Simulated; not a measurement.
Here is a crystal structure:

```xyz
6
Lattice="2.4908 0.0000 0.0000 -1.2454 2.1571 0.0000 0.0000 0.0000 10.1457" Properties=species:S:1:pos:R:3 pbc="T T T"
B     0.0000    1.4381    6.7357
N     0.0000    0.0000    6.7379
B     0.0000    0.0000   10.1176
N     1.2454    0.7190   10.1197
B     1.2454    0.7190    3.3538
N     0.0000    1.4381    3.3560
```

**What does this file describe?**

Formula: BN. The atoms follow space group R3m (No. 160); the Bravais lattice is rhombohedral (trigonal R). In the cell are 3 B, 3 N, which makes 3 formula units. B is coordinated by three N in a trigonal planar arrangement at 1.44 Å. About every N there are three B in a trigonal planar arrangement at 1.44 Å. The bonds build BN layers parallel to (001).

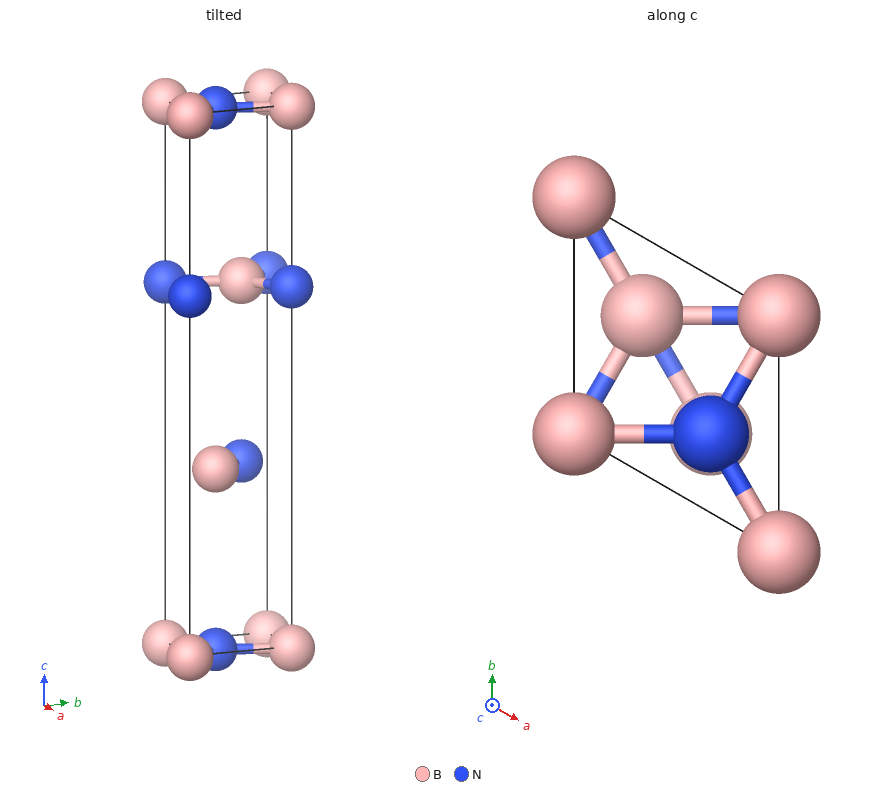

Ball-and-stick model, viewed slightly off an axis and along the c axis. The lines enclose the conventional unit cell; boundary atoms appear with their images.

Its origin is a structure listed in the Materials Project. It was relaxed with DFT LDA, scalar-relativistic, plane waves, PAW under a constraint or pressure on the cell, so some stress remains.

Timing: the LDA cell relaxation behind this (2 atoms in its input) took 84 s of wall time on one thread of Intel Xeon Platinum 8488C (Sapphire Rapids), with a peak memory of 0.45 GiB. Launch command: `dft run input.yaml --threads 1 --pin off --max-ram 3072MiB --backend cpu --events-out ev --progress --plain --runs-dir out`. The host was shared, and the program was a development build.
